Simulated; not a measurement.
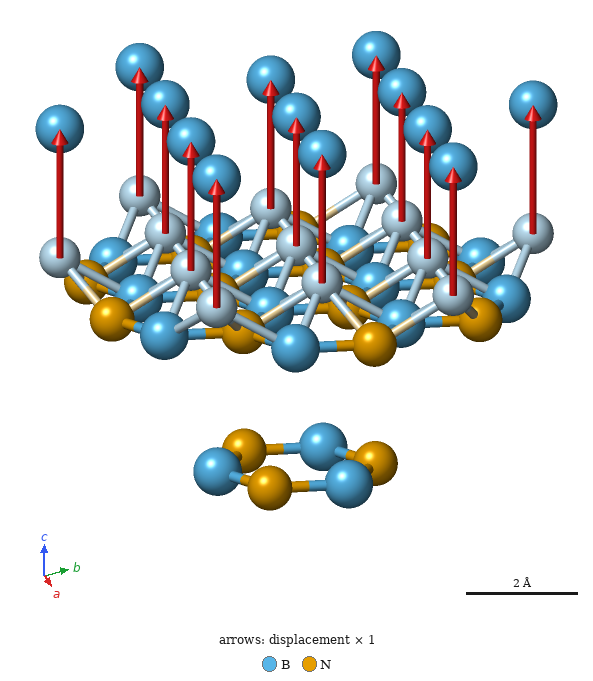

A constrained relaxation of a slab of composition B5N4 (cut from the P6_3/mmc phase). The starting structure is drawn faded, the final one solid; red arrows show the displacements, at their true length.

Style: ball-and-stick. Shown: the atoms within 5.0 Å of the atom that moves most (axes of the 2 × 3 repeat of the cell, outlined in the plane, without the vacuum), slightly off an axis.

Case: B put at a hollow B-N site. The slab is the (0 0 1) face of BN with B on it. 4 atoms are held fixed.

These are results of DFT PBE+D3(BJ), scalar-relativistic, plane waves, PAW, not measurements.

The input:
```yaml
crystal:
  lattice:
    - [2.5064381127, 0.0, 0.0]
    - [-1.2532190563, 2.1706390786, 0.0]
    - [0.0, 0.0, 28.925271178]
  atoms:
    - { symbol: B, position: [0.6666666667, 0.3333333333, 0.2938606849] }
    - { symbol: "N", position: [0.3333333333, 0.6666666667, 0.2938606849] }
    - { symbol: B, position: [0.3333333333, 0.6666666667, 0.4082389981] }
    - { symbol: "N", position: [0.6666666667, 0.3333333333, 0.4082389981] }
    - { symbol: B, position: [0.6666666667, 0.3333333333, 0.5226173113] }
    - { symbol: "N", position: [0.3333333333, 0.6666666667, 0.5226173113] }
    - { symbol: B, position: [0.3333333333, 0.6666666667, 0.6369956245] }
    - { symbol: "N", position: [0.6666666667, 0.3333333333, 0.6369956245] }
    - { symbol: B, position: [0.0, 0.0, 0.6667274115], spin: 1.0 }
basis:
  ecutwfc: 420
kpoints:
  mp_grid: { grid: [12, 12, 1] }
hamiltonian:
  xc: pbe
  dispersion: d3bj
scf:
  occupations: { method: gaussian, width: 0.05 }
output:
  forces: true
  eigenvalues: true
  populations: true
  write_density: true
  write_potential: true
  elf: true
  volumetric_format: npy
magnetization:
  spin_polarized: true
relax:
  adjacent_minimum: "off"
  f_tol: 0.03
  max_steps: 70
  constraints: [{ sites: [0, 1, 2, 3] }]
efield:
  axis: 3
  dipole_correction: true
  ramp_width: 0.04
```

Launched with:
```bash
dft run input.yaml --threads 2 --pin off --max-ram 5120MiB --backend cpu --events-out ev --progress --plain --runs-dir out
```

Which element moves most?

Answer. Boron: up to 2.41 Å, against 0.01 Å for nitrogen.

Describe the change and its energy.

Answer. The largest move is that of B9, 2.41 Å along the normal (+c). Largest moves by element: B 2.41 Å, N 0.01 Å. The cell stays as it was. Some distances before and after: N8–B9 1.683 → 3.562 Å, B7–B9 1.683 → 3.559 Å. Near contacts open, among them: B7–B9 (1.68 → 3.56 Å), N8–B9 (1.68 → 3.56 Å). Over 17 accepted moves (18 points after the start) the energy falls by 7.248 eV per cell of the calculation. Largest force component: 7.6 eV/Å at the start, 0.0066 eV/Å at the end. 1 step only repeated the SCF at the same geometry. The program noted that the starting moments weren't kept. The run took 4.3 min on 2 threads of Arm Neoverse V2, with other jobs on the host, peak memory 0.46 GiB.

Limits of the set-up: the periodic images lie only 2.5 Å apart, so the values are limited by the cell's size.
